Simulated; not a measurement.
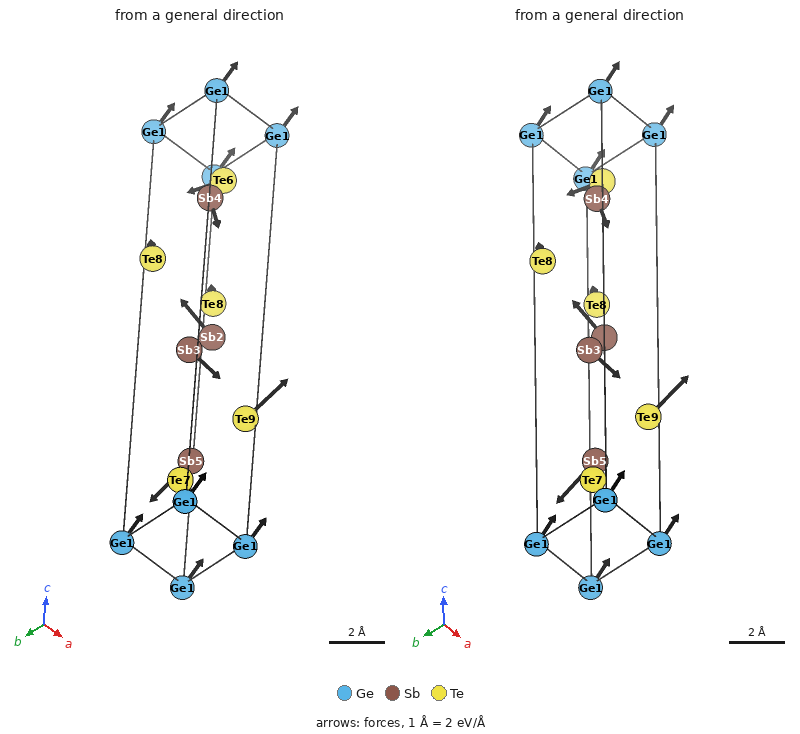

Spheres-only model, viewed from two general directions. The parallelepiped is the cell (the run's own, in a reduced setting). The arrows are the computed forces on the atoms.

System: GeSb4Te4. Calculation details: unnamed code, DFT PBEsol, scalar-relativistic, plane waves, PAW; a basis cut at 420 eV, k-points about 0.15 Å⁻¹ apart, Gaussian smearing of 0.15 eV, no spin polarisation.

Q: Do the forces show a relaxed structure?

A: No. The atoms still feel forces of up to about 3.4 eV/Å, far above a usual threshold of 0.01 to 0.03 eV/Å.

Q: On which atom is the force largest?

A: Sb5 and Te9, about 3.4 eV/Å.

Its origin is a structure listed in the Materials Project. The cell was then strained or its atoms displaced on purpose. It was run through an electronic-structure code as a DFT input.

The PBEsol single point behind this (9 atoms in its input) needed 3 min (wall time) on 2 threads of Intel Xeon 6975P-C (Granite Rapids), with a peak memory of 3.8 GiB. The host was shared, so the time is rough. The program was a development build.
